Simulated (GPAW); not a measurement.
# NbAl3 (P1) in GPAW: single point with PBEsol

Aim: the single point of NbAl3 with PBEsol.

All numbers are computed with GPAW 26.7.0; they aren't measurements. Logs are shortened: lines on timing, memory, paths and dates and some standing lists are left out, and cuts for length are marked. The log counts tension as positive stress, the text compression.

### 1 The cell of the first run

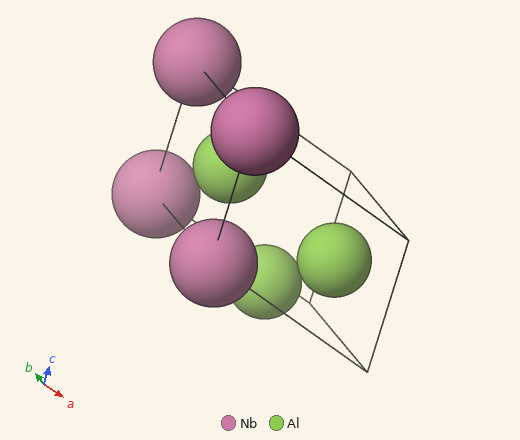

The structure, seen slightly off an axis (niobium pink, aluminium green).

The cell comes from a database or a generator and needn't be the stable form of this composition.

### 2 Single point, PBEsol (atoms moved at random, drawn with an rms of 0.05 Å)

The input, run.py:

```python
from ase import Atoms
from ase.dft.bandgap import bandgap
from ase.io import write
from ase.units import GPa
from ase.parallel import parprint
from gpaw import GPAW, PW, setup_paths

setup_paths.insert(0, '.')

atoms = Atoms(['Nb', 'Al', 'Al', 'Al'],
              cell=[[-1.9169829227, 1.9169829227, 4.2924503537],
                    [1.9169829227, -1.9169829227, 4.2924503537],
                    [1.9169829227, 1.9169829227, -4.2924503537]],
              scaled_positions=[[0.012524, -0.006512, 0.001621],
                                [0.266756, 0.778599, 0.540491],
                                [0.747673, 0.253498, 0.506682],
                                [0.5226, 0.505094, 0.019887]],
              pbc=True)

calc = GPAW(mode=PW(600),
            xc='PBEsol',
            kpts={'size': (10, 10, 10), 'gamma': True},
            occupations={'name': 'fermi-dirac', 'width': 0.05},
            nbands=24,
            convergence={'density': 1e-05, 'energy': 1e-05},
            maxiter=150,
            txt='gpaw.txt')
atoms.calc = calc
energy = atoms.get_potential_energy()
forces = atoms.get_forces()
stress = atoms.get_stress()
calc.write('gs.gpw')
write('result.traj', atoms)
parprint(f'Energy: {energy:.6f} eV')
parprint('Forces (eV/A):')
parprint(forces.round(4))
parprint('Stress (GPa):', (stress / GPa).round(3))
parprint('Fermi level:', round(calc.get_fermi_level(), 4), 'eV')
parprint(f'Gap: {bandgap(calc)[0]:.4f} eV, direct: {bandgap(calc, direct=True)[0]:.4f} eV')
```

Potentials or basis: PAW data sets generated in the run's folder for this functional, pw.

Launch:

```
$ gpaw-setup -f PBEsol Al Nb
$ OMP_NUM_THREADS=1 mpirun -n 4 gpaw python run.py
```

gpaw.txt:

```text
__  _  _
 | _ |_)|_||  |
 |__||  | ||/\| - 26.7.0

Input parameters:
  mode=PW(ecut=600.0),
  convergence={'density': 1e-05, 'energy': 1e-05},
  kpts=MonkhorstPack(size=(10, 10, 10), gamma=True),
  maxiter=150,
  nbands=24,
  occupations=Occupations(name='fermi-dirac', width=0.05),
  xc=XC(name='PBEsol')

Diagonalizing LCAO Hamiltonian
Converting LCAO to pw mode

       Al
         Al

            Al

       Nb

Atoms  # Å, Bohr magnetons
|   | symbol |         x |        y |        z |    initial magnetic moments |
|---|--------|-----------|----------|----------|-----------------------------|
| 0 |     Nb | -0.033384 | 0.039599 | 0.018848 | ( 0.0000,  0.0000,  0.0000) |
| 1 |     Al |  2.017306 | 0.054918 | 2.167104 | ( 0.0000,  0.0000,  0.0000) |
| 2 |     Al |  0.023976 | 1.918626 | 2.122569 | ( 0.0000,  0.0000,  0.0000) |
| 3 |     Al |  0.004564 | 0.071682 | 4.325962 | ( 0.0000,  0.0000,  0.0000) |

Unit cell  # Å
| periodic |         x |         y |         z |  lengths |     angles |
|----------|-----------|-----------|-----------|----------|------------|
|      yes | -1.916983 |  1.916983 |  4.292450 | 5.076887 | 135.631005 |
|      yes |  1.916983 | -1.916983 |  4.292450 | 5.076887 | 135.631005 |
|      yes |  1.916983 |  1.916983 | -4.292450 | 5.076887 |  64.551326 |

Number of symmetries: 1
Symmetry operations  # r_c * U_cc + t_c -> r_c
|   | kind |            matrix            |
|---|------|------------------------------|
| 0 |  E   |  1, 0, 0,  0, 1, 0,  0, 0, 1 |

BZ-sampling:
  Number of BZ points: 1000
  Number of IBZ points: 504

  Monkhorst-Pack size: [10, 10, 10]
  Monkhorst-Pack shift: [0.05, 0.05, 0.05]

K-points  # in reciprocal-cell coordinates
|     |                                coordinates |     weight |
|-----|--------------------------------------------|------------|
|   0 | (  0.00000000,   0.00000000,   0.00000000) | 0.00100000 |
|   1 | (  0.00000000,   0.00000000,   0.10000000) | 0.00200000 |
|   2 | (  0.00000000,   0.00000000,   0.20000000) | 0.00200000 |
|   3 | (  0.00000000,   0.00000000,   0.30000000) | 0.00200000 |
|   4 | (  0.00000000,   0.00000000,   0.40000000) | 0.00200000 |
|   5 | (  0.00000000,   0.00000000,   0.50000000) | 0.00100000 |
|   6 | (  0.00000000,   0.10000000,  -0.40000000) | 0.00200000 |
|   7 | (  0.00000000,   0.10000000,  -0.30000000) | 0.00200000 |
|   8 | (  0.00000000,   0.10000000,  -0.20000000) | 0.00200000 |
|   9 | (  0.00000000,   0.10000000,  -0.10000000) | 0.00200000 |
| ... |                                            |            |
| 503 | (  0.50000000,   0.50000000,   0.50000000) | 0.00100000 |

Plane wave coefficients: 2123
Cutoff: 600.0 eV

Spin-components: 1 (collinear spins)
Bands:           24
Projectors:      21
Spin-degeneracy: 2
Datatype:        complex128

Parallelization:
  kpt:    4
  domain: 1
  band:   1

Density:
  Valence electrons: 22.0
  Components: 1
  Grid points: [30 30 30]
  Charge: 0.0  # |e|

Potential:
  Grid points: [30 30 30]

species:
  Nb:
    name:    Niobium
    Z:       41.0
    valence: 13
    core:    28
    charge:  0.0  # [|e|]
    compensation charges:
      type: gauss
      rc: 0.40  # [Å]
      lmax: 2
    cutoffs:
      filter: 2.35  # [Å]
      core: 1.51  # [Å]
    projectors
    | kind |    occ | energy [eV] | rcut [Å] |
    |------|--------|-------------|----------|
    |   4s |  2.000 |     -58.318 |    1.323 |
    |   5s |  1.000 |      -4.011 |    1.323 |
    |   4p |  6.000 |     -34.497 |    1.323 |
    |   5p |  0.000 |      -1.086 |    1.323 |
    |   4d |  4.000 |      -3.056 |    1.244 |
    |    d |        |      24.155 |    1.244 |

    Using partial waves for Nb as LCAO basis

  Al:
    name:    Aluminium
    Z:       13.0
    valence: 3
    core:    10
    charge:  0.0  # [|e|]
    compensation charges:
      type: gauss
      rc: 0.34  # [Å]
      lmax: 2
    cutoffs:
      filter: 1.91  # [Å]
      core: 2.36  # [Å]
    projectors
    | kind |    occ | energy [eV] | rcut [Å] |
    |------|--------|-------------|----------|
    |   3s |  2.000 |      -7.715 |    1.085 |
    |   3p |  1.000 |      -2.689 |    1.085 |
    |    s |        |      19.497 |    1.085 |
    |    p |        |      24.522 |    1.085 |
    |    d |        |       0.000 |    1.085 |

    Using partial waves for Al as LCAO basis

Reference energy: -123618.995179  # eV

eigensolver:
  PPCG
  Converge bands: occupied
  niter=2

density mixing:
  MSR1-Mixer
  Pratt-step length: 0.05
  Maximum mixing coefficient: 0.75
  Old densities: 10
  SVD Regularization: 0.005
  Good broyden scale: 1.0
  Trust region scale: 1.0
  Backstep threshold: 4.0
  History deletion threshold: 6.0
  Fourier metric: weight=20.0, sigma=0.015

occupation numbers:
  Fermi-Dirac:
    width: 0.0500  # eV

poisson solver:
  ecut: 4800.0  # eV

xc functional:
  name: PBEsol with 2 nearest neighbor stencil

convergence criteria:
- Maximum integral of absolute [dens]ity change: 1e-05 electrons / valence electron
- Maximum [total energy] change in last 3 cyles: 1e-05 eV / valence electron
- Maximum integral of absolute [eigenst]ate change: 4e-08 eV^2 / valence electron
maximum number of iterations: 150

SCF iterations
|iter     | |      energy | eigst |  dens |
|---------|-|-------------|-------|-------|
|iter:   1| |  -25.987779 | +0.12 |       |
|iter:   2| |  -25.665932 | -2.24 | -0.93 |
|iter:   3| |  -24.977882 | -1.28 | -0.97 |
|iter:   4| |  -24.961955 | -2.88 | -1.41 |
|iter:   5| |  -24.955261 | -2.87 | -1.68 |
|iter:   6| |  -24.954958 | -4.11 | -2.40 |
|iter:   7| |  -24.954945 | -5.38 | -3.03 |
|iter:   8| |  -24.954945c| -6.94 | -3.84 |
|iter:   9| |  -24.954945c| -8.08c| -4.21 |
|iter:  10| |  -24.954945c| -8.24c| -4.91 |
|iter:  11| |  -24.954945c| -9.34c| -5.69c|

Converged in 11 steps
Energy contributions relative to reference atoms: (reference = -123618.995179)

Energy contributions:
  Kinetic:          17.420346
  Coulomb:         -14.695780
  Zero:             -0.059654
  External:          0.000000
  Xc:              -27.617711
  Entropy:          -0.004291
  Spinorbit:         0.000000
  ----------------------------
  Free energy:     -24.957090
  Extrapolated:    -24.954945

dipole moment: (3.704761, -23.497588, 23.306609)  # |e|*Ang

Fermi level: 8.849
Eigenvalues  # (at kpt = [0.000, 0.000, 0.000])
| band index |      eig [eV] | occ [0-2] |
|------------|---------------|-----------|
|          0 |       -45.608 |     2.000 |
|        ... |               |           |
|          2 |       -21.847 |     2.000 |
|          3 |       -21.690 |     2.000 |
|          4 |        -1.581 |     2.000 |
|          5 |         5.027 |     2.000 |
|          6 |         6.014 |     2.000 |
|          7 |         6.151 |     2.000 |
|          8 |         6.741 |     2.000 |
|          9 |         6.785 |     2.000 |
|         10 |         8.901 |     0.523 |
|         11 |        10.435 |     0.000 |
|         12 |        10.509 |     0.000 |
|         13 |        10.694 |     0.000 |
|         14 |        11.058 |     0.000 |
|         15 |        13.297 |     0.000 |
|         16 |        13.351 |     0.000 |
|         17 |        13.503 |     0.000 |
|        ... |               |           |
|         23 |        22.429 |     0.000 |

No gap
No difference between direct/indirect transitions

Forces  # eV/Ang
|        x |        y |        z |
|----------|----------|----------|
|  0.70869 |  0.17231 | -0.23871 |  # Nb   0
| -0.75229 | -0.27227 |  0.02708 |  # Al   1
|  0.21512 |  0.40418 |  0.32097 |  # Al   2
| -0.17152 | -0.30421 | -0.10934 |  # Al   3

Stress tensor  # eV/Ang^3
|         x |         y |         z |
|-----------|-----------|-----------|
|  0.001637 | -0.002187 | -0.001677 |
| -0.002187 |  0.004242 |  0.001268 |
| -0.001677 |  0.001268 |  0.001461 |

# Writing to gs.gpw (mode='')
```

It took 8 min on 4 MPI ranks of Intel Xeon at 2.50GHz (Skylake/Cascade Lake), shared host; peak memory 0.36 GiB.

What came out:

```yaml
Free_energy: -24.9571 eV
Pressure: -0.4 GPa
Largest_force: 0.801 eV/Å
Band_gap_on_the_k_mesh: none (metal or under the smearing width)
```

Forces on the atoms (eV/Å):
```
Nb   0.709  0.172 -0.239
Al  -0.752 -0.272  0.027
Al   0.215  0.404  0.321
Al  -0.172 -0.304 -0.109
```
